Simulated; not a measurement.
# Geometry relaxation, with input and output: HfS₂ (part 1 of 2)

- system: HfS₂ (3 atoms in the cell)
- method: DFT, PBE, dispersion d3bj, plane waves, PAW, no spin polarisation

The structure derives from a Materials Project entry.

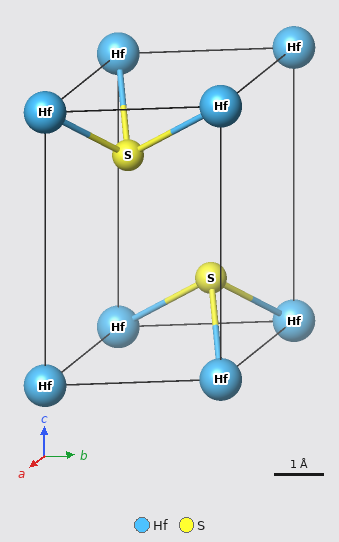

**Figure 1.** The structure as given in the input (ball-and-stick view of the cell of the calculation, seen at an oblique angle). An atom can appear more than once, as a periodic image. Near neighbours in the periodic cell (some may lie outside the picture): Hf has 6 S at 2.54 Å; S has 3 Hf at 2.54 Å.

Summary

```json
{"quantity": "outcome", "value": "converged"}
{"quantity": "space group (tolerance 0.01 Å)", "value": "P-3m1 (164)"}
{"quantity": "electrons treated", "value": "38"}
{"quantity": "free energy", "value": "−17531.1459 eV"}
{"quantity": "Fermi energy", "value": "10.013 eV"}
{"quantity": "gap on the k-point mesh", "value": "0.87 eV"}
{"quantity": "pressure", "value": "−0.01 GPa"}
{"quantity": "final volume", "value": "65.30 Å³"}
{"quantity": "largest force (length of the vector) at the end", "value": "0.001 eV/Å"}
{"quantity": "final cell", "value": "a = 3.612 Å, b = 3.612 Å, c = 5.780 Å, α = 90.00°, β = 90.00°, γ = 120.00°"}
{"quantity": "hardware", "value": "1 thread of Intel Xeon (Sapphire Rapids), 64 GiB of memory available, shared host"}
{"quantity": "wall time", "value": "10 s"}
{"quantity": "peak memory", "value": "0.4 GiB"}
```

Notes

These settings are looser than, or depart from, a standard set-up, so the numbers are not reference values for this system. The mesh needn't hold the band edges, so the true gap of this method can differ. Spin–orbit coupling is left out, which matters for Hf.

Input
```yaml
crystal:
  lattice:
    - [3.63966418, 0.0, 0.0]
    - [-1.81983209, 3.1520416411, 0.0]
    - [0.0, 0.0, 6.05556247]
  atoms:
    - { symbol: Hf, position: [0.0, 0.0, 0.0] }
    - { symbol: S, position: [0.66666667, 0.33333333, 0.76395205] }
    - { symbol: S, position: [0.33333333, 0.66666667, 0.23604795] }
basis:
  ecutwfc: 420
kpoints:
  mp_grid: { grid: [6, 6, 2] }
hamiltonian:
  xc: pbe
  dispersion: d3bj
scf:
  occupations: { method: gaussian, width: 0.02 }
output:
  forces: true
  stress: true
  eigenvalues: true
relax:
  adjacent_minimum: "off"
  f_tol: 0.005
  max_steps: 80
  cell: { stress_tol: 0.05 }
```

Launched with:
```bash
dft run input.yaml --threads 1 --pin off --max-ram 2560MiB --backend cpu --events-out ev --progress --plain --runs-dir out
```

Output
```
Engine: dft, x86_64-unknown-linux-gnu
Pseudopotentials: kind: paw
Pseudopotential: Hf, paw, valence charge 26, recommended cutoff 420 eV (normal), Hf.paw
Pseudopotential: S, paw, valence charge 6, recommended cutoff 420 eV (normal), S.paw
Functional definition: PBE
  parameter kappa = 0.804
  parameter beta = 0.06672455060314922
  exchange = pbe_x(kappa = kappa, mu = beta*pi^2/3)
  correlation = pbe_c(beta = beta)
Crystal: 3 atoms, lattice volume = 69.472 Å³
Basis set: ecut = 420 eV, 1317 PW (Γ), exchange–correlation on 50×50×90 points (8 copies of the dense FFT grid, shifted against one another)
Bands: 23, of which v1, the nominal top of the filled ones, is band 19 counted from 1 (18 counted from 0)
Symmetry: 12 space group operations
Space group: P-3m1 (ITA 164), of the structure as read, at distance tolerance 4.1e-5 Å
k-points: 14 of 72
Non-local potential: Hf, projectors of the file, l = 0: 3, l = 1: 2, l = 2: 2, l = 3: 3
Non-local potential: S, projectors of the file, l = 0: 2, l = 1: 2, l = 2: 2
PAW form: soft (Blöchl's): semilocal exchange-correlation on the pseudo side does not see the compensation charge
PAW one-centre angular grid: Hf, 590 points (default); XC on 64 Gauss nodes
PAW one-centre angular grid: S, 110 points (default); XC on 64 Gauss nodes
Initial density: superposition of atomic densities (neutral atoms: chi_scale 0, normalization atom), corrected by the library's trained network
Initial wavefunctions: pseudopotential atomic-orbital guess
Functional: x = pbe(κ = 0.804, μ = 0.2195149727645171), c = pbe(β = 0.06672455060314922)
SCF iter   1: F=—  HF=-17531.121677 eV  |F-HF|=—  |Δ(HF+E_count)|=         —  Δρ=1.38e-3  dr2=6.49e-4  ethr=1.77e-3  ⟨swp⟩=6.0  Hψ=1379  notcnv=0
preconditioner: auto → Resta (q_TF=auto, 2.467 Å⁻¹)  ε∞=5.3  [insulator: Δε(μ)=1.210 eV  Ē_g=11.735 eV  σ=0.020 eV  W_gap=1.00  n_scr=22 (ndim 8)  ℏωp=24.4 eV  f_vac=0.109  D(μ)=0.00/eV (n_scr^D=0)  ε∞_Penn≈5.3]
SCF iter   2: F=—  HF=-17531.121207 eV  |F-HF|=—  |Δ(HF+E_count)|=   4.70e-4  Δρ=8.25e-4  dr2=2.69e-4  ethr=1.71e-6  ⟨swp⟩=2.6  Hψ=733  notcnv=0
SCF iter   3: F=—  HF=-17531.121565 eV  |F-HF|=—  |Δ(HF+E_count)|=   3.58e-4  Δρ=1.98e-4  dr2=7.90e-5  ethr=7.07e-7  ⟨swp⟩=2.0  Hψ=493  notcnv=0
SCF iter   4: F=—  HF=-17531.121541 eV  |F-HF|=—  |Δ(HF+E_count)|=   2.39e-5  Δρ=9.13e-5  dr2=1.36e-5  ethr=2.08e-7  ⟨swp⟩=2.0  Hψ=373  notcnv=0
SCF iter   5: F=—  HF=-17531.121547 eV  |F-HF|=—  |Δ(HF+E_count)|=   6.20e-6  Δρ=3.65e-5  dr2=1.82e-6  ethr=3.59e-8  ⟨swp⟩=2.1  Hψ=430  notcnv=0
SCF iter   6: F=—  HF=-17531.121547 eV  |F-HF|=—  |Δ(HF+E_count)|=   3.22e-7  Δρ=1.55e-5  dr2=1.61e-7  ethr=4.78e-9  ⟨swp⟩=2.0  Hψ=582  notcnv=0
SCF iter   7: F=-17531.121547 eV  HF=-17531.121547 eV  |F-HF|=3.62e-8  |Δ(HF+E_count)|=   1.19e-9  Δρ=6.88e-6  dr2=5.00e-8  ethr=2.63e-10  ⟨swp⟩=5.4  Hψ=1307  notcnv=0
SCF 1 converged in 7 iterations: F = -17531.121547 eV  dr2 = 5.00e-8
  greatest PAW one-centre occupation: 0.999 electrons in one spin orbital (limit 2), on the Hf atom at site 0 (counted from 0), in its partial waves of l = 0
relax step   1: F+E_penalty+E_count = -17531.12154734 eV  Δ(F+E_penalty+E_count) = +0.000e0 eV  max|allowed force component| = 2.157e-1 eV/Å  Δτ_max = 0.0000 Å  P = -0.412 GPa  Ω = 69.472 Å³  (7 SCF iters, dr2 threshold 1.00e-7 eV, accepted)
Crystal: 3 atoms, lattice volume = 64.168 Å³
Basis set: ecut = 420 eV, 1249 PW (Γ), exchange–correlation on 50×50×90 points (8 copies of the dense FFT grid, shifted against one another)
Initial density: handed on by an earlier stage of this run
Initial wavefunctions: those handed on with the density
iter 1 solved again at ethr=4.36e-4 eV; its pass at ethr=3.10e-3 eV (dr2=1.66e-1 eV) is discarded
SCF iter   1: F=—  HF=-17531.152046 eV  |F-HF|=—  |Δ(HF+E_count)|=         —  Δρ=8.55e-3  dr2=1.66e-1  ethr=4.36e-4  ⟨swp⟩=1.0  Hψ=1808  notcnv=0
preconditioner: auto → Resta (q_TF=auto, 2.500 Å⁻¹)  ε∞=5.7  [insulator: Δε(μ)=0.590 eV  Ē_g=11.764 eV  σ=0.020 eV  W_gap=1.00  n_scr=22 (ndim 8)  ℏωp=25.4 eV  f_vac=0.029  D(μ)=0.00/eV (n_scr^D=0)  ε∞_Penn≈5.7]
SCF iter   2: F=—  HF=-17531.120401 eV  |F-HF|=—  |Δ(HF+E_count)|=   3.16e-2  Δρ=3.88e-3  dr2=2.05e-2  ethr=4.36e-4  ⟨swp⟩=2.1  Hψ=451  notcnv=0
SCF iter   3: F=—  HF=-17531.115799 eV  |F-HF|=—  |Δ(HF+E_count)|=   4.60e-3  Δρ=1.52e-3  dr2=3.30e-3  ethr=5.40e-5  ⟨swp⟩=2.1  Hψ=571  notcnv=0
SCF iter   4: F=—  HF=-17531.115302 eV  |F-HF|=—  |Δ(HF+E_count)|=   4.97e-4  Δρ=8.46e-4  dr2=6.13e-4  ethr=8.68e-6  ⟨swp⟩=2.0  Hψ=585  notcnv=0
SCF iter   5: F=—  HF=-17531.115198 eV  |F-HF|=—  |Δ(HF+E_count)|=   1.03e-4  Δρ=3.71e-4  dr2=9.71e-5  ethr=1.61e-6  ⟨swp⟩=2.0  Hψ=532  notcnv=0
SCF iter   6: F=—  HF=-17531.115300 eV  |F-HF|=—  |Δ(HF+E_count)|=   1.02e-4  Δρ=8.50e-5  dr2=4.26e-6  ethr=2.56e-7  ⟨swp⟩=2.0  Hψ=478  notcnv=0
SCF iter   7: F=—  HF=-17531.115307 eV  |F-HF|=—  |Δ(HF+E_count)|=   6.83e-6  Δρ=1.46e-5  dr2=1.93e-7  ethr=7.89e-10  ⟨swp⟩=3.9  Hψ=1494  notcnv=0
SCF iter   8: F=-17531.115308 eV  HF=-17531.115308 eV  |F-HF|=2.90e-8  |Δ(HF+E_count)|=   4.50e-7  Δρ=4.74e-6  dr2=2.06e-8  ethr=5.07e-10  ⟨swp⟩=4.9  Hψ=1350  notcnv=0
SCF 2 converged in 8 iterations: F = -17531.115308 eV  dr2 = 2.06e-8
relax step   2: F+E_penalty+E_count = -17531.11530760 eV  Δ(F+E_penalty+E_count) = +6.240e-3 eV  max|allowed force component| = 4.541e-1 eV/Å  Δτ_max = 0.1360 Å  P = -0.485 GPa  Ω = 64.168 Å³  energy of the carried Pulay correction = +7.639e-4 eV  (8 SCF iters, dr2 threshold 3.00e-7 eV, rejected (line search))
Crystal: 3 atoms, lattice volume = 67.513 Å³
Basis set: ecut = 420 eV, 1303 PW (Γ), exchange–correlation on 50×50×90 points (8 copies of the dense FFT grid, shifted against one another)
iter 1 solved again at ethr=1.79e-4 eV; its pass at ethr=3.10e-3 eV (dr2=6.79e-2 eV) is discarded
SCF iter   1: F=—  HF=-17531.154609 eV  |F-HF|=—  |Δ(HF+E_count)|=         —  Δρ=5.38e-3  dr2=6.84e-2  ethr=1.79e-4  ⟨swp⟩=1.0  Hψ=1825  notcnv=0
preconditioner: auto → Resta (q_TF=auto, 2.479 Å⁻¹)  ε∞=5.5  [insulator: Δε(μ)=1.110 eV  Ē_g=11.732 eV  σ=0.020 eV  W_gap=1.00  n_scr=22 (ndim 8)  ℏωp=24.8 eV  f_vac=0.092  D(μ)=0.00/eV (n_scr^D=0)  ε∞_Penn≈5.5]
SCF iter   2: F=—  HF=-17531.141143 eV  |F-HF|=—  |Δ(HF+E_count)|=   1.35e-2  Δρ=2.56e-3  dr2=1.04e-2  ethr=1.79e-4  ⟨swp⟩=2.0  Hψ=453  notcnv=0
SCF iter   3: F=—  HF=-17531.138901 eV  |F-HF|=—  |Δ(HF+E_count)|=   2.24e-3  Δρ=9.69e-4  dr2=1.61e-3  ethr=2.72e-5  ⟨swp⟩=2.0  Hψ=569  notcnv=0
SCF iter   4: F=—  HF=-17531.138696 eV  |F-HF|=—  |Δ(HF+E_count)|=   2.05e-4  Δρ=5.79e-4  dr2=3.31e-4  ethr=4.23e-6  ⟨swp⟩=2.0  Hψ=568  notcnv=0
SCF iter   5: F=—  HF=-17531.138667 eV  |F-HF|=—  |Δ(HF+E_count)|=   2.87e-5  Δρ=2.53e-4  dr2=4.87e-5  ethr=8.72e-7  ⟨swp⟩=2.0  Hψ=529  notcnv=0
SCF iter   6: F=—  HF=-17531.138754 eV  |F-HF|=—  |Δ(HF+E_count)|=   8.74e-5  Δρ=6.26e-5  dr2=2.35e-6  ethr=1.28e-7  ⟨swp⟩=2.0  Hψ=517  notcnv=0
SCF iter   7: F=—  HF=-17531.138761 eV  |F-HF|=—  |Δ(HF+E_count)|=   6.51e-6  Δρ=9.66e-6  dr2=8.87e-8  ethr=6.19e-9  ⟨swp⟩=2.0  Hψ=530  notcnv=0
SCF iter   8: F=—  HF=-17531.138761 eV  |F-HF|=—  |Δ(HF+E_count)|=   2.28e-7  Δρ=3.35e-6  dr2=1.18e-8  ethr=2.34e-10  ⟨swp⟩=2.0  Hψ=574  notcnv=0
SCF iter   9: F=—  HF=-17531.138761 eV  |F-HF|=—  |Δ(HF+E_count)|=   3.38e-8  Δρ=1.19e-6  dr2=1.07e-9  ethr=3.10e-11  ⟨swp⟩=2.0  Hψ=586  notcnv=0
SCF iter  10: F=—  HF=-17531.138761 eV  |F-HF|=—  |Δ(HF+E_count)|=   1.94e-9  Δρ=2.81e-7  dr2=6.51e-11  ethr=2.81e-12  ⟨swp⟩=2.1  Hψ=551  notcnv=0
SCF iter  11: F=-17531.138761 eV  HF=-17531.138761 eV  |F-HF|=0.00e0  |Δ(HF+E_count)|=  8.00e-11  Δρ=4.95e-8  dr2=1.69e-12  ethr=1.00e-12  ⟨swp⟩=6.1  Hψ=1638  notcnv=0
SCF 3 converged in 11 iterations: F = -17531.138761 eV  dr2 = 1.69e-12
relax step   3: F+E_penalty+E_count = -17531.13876114 eV  Δ(F+E_penalty+E_count) = -1.721e-2 eV  max|allowed force component| = 3.595e-2 eV/Å  Δτ_max = 0.0469 Å  P = -0.457 GPa  Ω = 67.513 Å³  energy of the carried Pulay correction = +2.752e-4 eV  (11 SCF iters, accepted)
Crystal: 3 atoms, lattice volume = 65.443 Å³
Basis set: ecut = 420 eV, 1267 PW (Γ), exchange–correlation on 50×50×90 points (8 copies of the dense FFT grid, shifted against one another)
iter 1 solved again at ethr=3.78e-5 eV; its pass at ethr=3.10e-3 eV (dr2=1.44e-2 eV) is discarded
SCF iter   1: F=—  HF=-17531.149445 eV  |F-HF|=—  |Δ(HF+E_count)|=         —  Δρ=2.83e-3  dr2=1.49e-2  ethr=3.78e-5  ⟨swp⟩=1.9  Hψ=1875  notcnv=0
preconditioner: auto → Resta (q_TF=auto, 2.492 Å⁻¹)  ε∞=5.6  [insulator: Δε(μ)=0.849 eV  Ē_g=11.761 eV  σ=0.020 eV  W_gap=1.00  n_scr=22 (ndim 8)  ℏωp=25.1 eV  f_vac=0.044  D(μ)=0.00/eV (n_scr^D=0)  ε∞_Penn≈5.6]
SCF iter   2: F=—  HF=-17531.146562 eV  |F-HF|=—  |Δ(HF+E_count)|=   2.88e-3  Δρ=1.39e-3  dr2=2.47e-3  ethr=3.78e-5  ⟨swp⟩=2.0  Hψ=450  notcnv=0
SCF iter   3: F=—  HF=-17531.146037 eV  |F-HF|=—  |Δ(HF+E_count)|=   5.25e-4  Δρ=4.33e-4  dr2=2.59e-4  ethr=6.51e-6  ⟨swp⟩=2.0  Hψ=405  notcnv=0
SCF iter   4: F=—  HF=-17531.146062 eV  |F-HF|=—  |Δ(HF+E_count)|=   2.45e-5  Δρ=1.62e-4  dr2=2.31e-5  ethr=6.82e-7  ⟨swp⟩=2.9  Hψ=555  notcnv=0
SCF iter   5: F=—  HF=-17531.146079 eV  |F-HF|=—  |Δ(HF+E_count)|=   1.75e-5  Δρ=8.73e-5  dr2=5.97e-6  ethr=6.07e-8  ⟨swp⟩=2.0  Hψ=588  notcnv=0
SCF iter   6: F=—  HF=-17531.146076 eV  |F-HF|=—  |Δ(HF+E_count)|=   3.26e-6  Δρ=3.32e-5  dr2=6.19e-7  ethr=1.57e-8  ⟨swp⟩=2.0  Hψ=588  notcnv=0
SCF iter   7: F=-17531.146077 eV  HF=-17531.146077 eV  |F-HF|=1.19e-9  |Δ(HF+E_count)|=   1.42e-6  Δρ=5.26e-6  dr2=2.04e-8  ethr=7.89e-10  ⟨swp⟩=6.0  Hψ=1642  notcnv=0
SCF 4 converged in 7 iterations: F = -17531.146077 eV  dr2 = 2.04e-8
relax step   4: F+E_penalty+E_count = -17531.14607740 eV  Δ(F+E_penalty+E_count) = -7.316e-3 eV  max|allowed force component| = 2.571e-2 eV/Å  Δτ_max = 0.0436 Å  P = -0.051 GPa  Ω = 65.443 Å³  energy of the carried Pulay correction = +5.747e-4 eV  (7 SCF iters, dr2 threshold 3.00e-7 eV, accepted)
Crystal: 3 atoms, lattice volume = 65.372 Å³
Basis set: ecut = 420 eV, 1255 PW (Γ), exchange–correlation on 50×50×90 points (8 copies of the dense FFT grid, shifted against one another)
iter 1 solved again at ethr=3.02e-7 eV; its pass at ethr=3.10e-3 eV (dr2=1.15e-4 eV) is discarded
SCF iter   1: F=—  HF=-17531.146442 eV  |F-HF|=—  |Δ(HF+E_count)|=         —  Δρ=3.52e-4  dr2=8.28e-5  ethr=3.02e-7  ⟨swp⟩=3.1  Hψ=2031  notcnv=0
preconditioner: auto → Resta (q_TF=auto, 2.492 Å⁻¹)  ε∞=5.6  [insulator: Δε(μ)=0.877 eV  Ē_g=11.755 eV  σ=0.020 eV  W_gap=1.00  n_scr=22 (ndim 8)  ℏωp=25.2 eV  f_vac=0.049  D(μ)=0.00/eV (n_scr^D=0)  ε∞_Penn≈5.6]
SCF iter   2: F=—  HF=-17531.146452 eV  |F-HF|=—  |Δ(HF+E_count)|=   9.22e-6  Δρ=1.81e-4  dr2=1.14e-5  ethr=2.18e-7  ⟨swp⟩=2.0  Hψ=387  notcnv=0
SCF iter   3: F=—  HF=-17531.146457 eV  |F-HF|=—  |Δ(HF+E_count)|=   5.77e-6  Δρ=6.55e-5  dr2=1.80e-6  ethr=3.00e-8  ⟨swp⟩=2.2  Hψ=543  notcnv=0
SCF iter   4: F=—  HF=-17531.146458 eV  |F-HF|=—  |Δ(HF+E_count)|=   8.88e-7  Δρ=2.66e-5  dr2=4.31e-7  ethr=7.89e-10  ⟨swp⟩=6.6  Hψ=1736  notcnv=0
SCF iter   5: F=-17531.146458 eV  HF=-17531.146458 eV  |F-HF|=1.66e-8  |Δ(HF+E_count)|=   1.63e-7  Δρ=7.37e-6  dr2=4.51e-8  ethr=7.89e-10  ⟨swp⟩=6.0  Hψ=1555  notcnv=0
SCF 5 converged in 5 iterations: F = -17531.146458 eV  dr2 = 4.51e-8
relax step   5: F+E_penalty+E_count = -17531.14645842 eV  Δ(F+E_penalty+E_count) = -3.810e-4 eV  max|allowed force component| = 2.033e-3 eV/Å  Δτ_max = 0.0014 Å  P = -0.072 GPa  Ω = 65.372 Å³  energy of the carried Pulay correction = +5.852e-4 eV  (5 SCF iters, dr2 threshold 3.00e-7 eV, accepted)
Crystal: 3 atoms, lattice volume = 65.223 Å³
iter 1 solved again at ethr=4.34e-7 eV; its pass at ethr=3.10e-3 eV (dr2=1.65e-4 eV) is discarded
SCF iter   1: F=—  HF=-17531.146475 eV  |F-HF|=—  |Δ(HF+E_count)|=         —  Δρ=2.30e-4  dr2=1.56e-4  ethr=4.34e-7  ⟨swp⟩=2.0  Hψ=1669  notcnv=0
preconditioner: auto → Resta (q_TF=auto, 2.493 Å⁻¹)  ε∞=5.6  [insulator: Δε(μ)=0.866 eV  Ē_g=11.759 eV  σ=0.020 eV  W_gap=1.00  n_scr=22 (ndim 8)  ℏωp=25.2 eV  f_vac=0.048  D(μ)=0.00/eV (n_scr^D=0)  ε∞_Penn≈5.6]
SCF iter   2: F=—  HF=-17531.146449 eV  |F-HF|=—  |Δ(HF+E_count)|=   2.59e-5  Δρ=8.42e-5  dr2=1.75e-5  ethr=4.12e-7  ⟨swp⟩=2.0  Hψ=396  notcnv=0
SCF iter   3: F=—  HF=-17531.146458 eV  |F-HF|=—  |Δ(HF+E_count)|=   8.63e-6  Δρ=3.40e-5  dr2=2.11e-6  ethr=4.60e-8  ⟨swp⟩=2.0  Hψ=525  notcnv=0
SCF iter   4: F=—  HF=-17531.146456 eV  |F-HF|=—  |Δ(HF+E_count)|=   1.35e-6  Δρ=2.36e-5  dr2=5.66e-7  ethr=5.55e-9  ⟨swp⟩=2.0  Hψ=573  notcnv=0
SCF iter   5: F=—  HF=-17531.146456 eV  |F-HF|=—  |Δ(HF+E_count)|=   5.52e-8  Δρ=7.50e-6  dr2=5.52e-8  ethr=1.49e-9  ⟨swp⟩=2.0  Hψ=532  notcnv=0
SCF iter   6: F=-17531.146456 eV  HF=-17531.146456 eV  |F-HF|=6.59e-9  |Δ(HF+E_count)|=   6.07e-8  Δρ=1.93e-6  dr2=2.75e-9  ethr=4.60e-11  ⟨swp⟩=5.1  Hψ=1373  notcnv=0
SCF 6 converged in 6 iterations: F = -17531.146456 eV  dr2 = 2.75e-9
relax step   6: F+E_penalty+E_count = -17531.14645635 eV  Δ(F+E_penalty+E_count) = +2.066e-6 eV  max|allowed force component| = 2.005e-2 eV/Å  Δτ_max = 0.0004 Å  P = +0.139 GPa  Ω = 65.223 Å³  energy of the carried Pulay correction = +6.071e-4 eV  (6 SCF iters, dr2 threshold 1.75e-8 eV, rejected (line search))
Crystal: 3 atoms, lattice volume = 65.300 Å³
iter 1 solved again at ethr=1.34e-7 eV; its pass at ethr=3.10e-3 eV (dr2=5.10e-5 eV) is discarded
```
